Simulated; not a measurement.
System: Mg₃Sb₂, space group P-3m1, 5 atoms in the cell, relaxed with r2SCAN; a = 4.570 Å, c = 7.240 Å (hexagonal axes). Starting point: PBE, built-in PAW set, no spin polarisation, no spin-orbit coupling, 6×6×2 k mesh, 420 eV cutoff, fixed occupations. Many-body step: G0W0 with empty bands 390, screening cutoff 120 eV and frequency treatment contour deformation.

In PBE the smallest gap over these k points is 0.27 eV, with direct gaps of 1.12 eV at Γ, 1.32 eV at M and 2.79 eV at K.

### What does G0W0 give?

Over the k points that were corrected, the smallest gap goes from 0.27 eV in PBE (Γ to K) to 0.67 eV in G0W0 (Γ to K), a change of +0.40 eV. Counted from the valence top, the lowest empty level moves by +0.62 eV at Γ, +0.45 eV at M and +0.40 eV at K; over the 11 points that were corrected the shifts run from +0.40 to +0.62 eV: a spread of 0.22 eV on a mean of 0.49 eV, so one scissor shift doesn't describe this level. Only two empty levels a point were corrected, so a higher one could drop under them. Down to 2.5 eV under the top, the filled levels keep their spacing within a few percent.

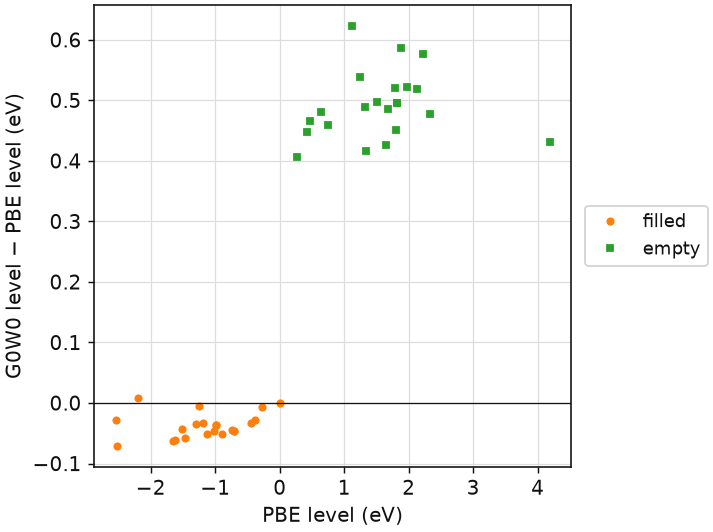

Change of each level from PBE to G0W0 against its PBE energy, both sets counted from their own valence top.

| k point | PBE direct gap (eV) | G0W0 direct gap (eV) |
| --- | --- | --- |
| Γ | 1.12 | 1.74 |
| M | 1.32 | 1.82 |
| K | 2.79 | 3.25 |

The k mesh is coarse (spacing up to 0.43 Å⁻¹), so the values aren't converged. The GW screening of so narrow a gap isn't settled on this k mesh. Spin-orbit coupling is left out, which matters for Sb. Bands, cutoffs and mesh are finite, so these values aren't at the basis limit.
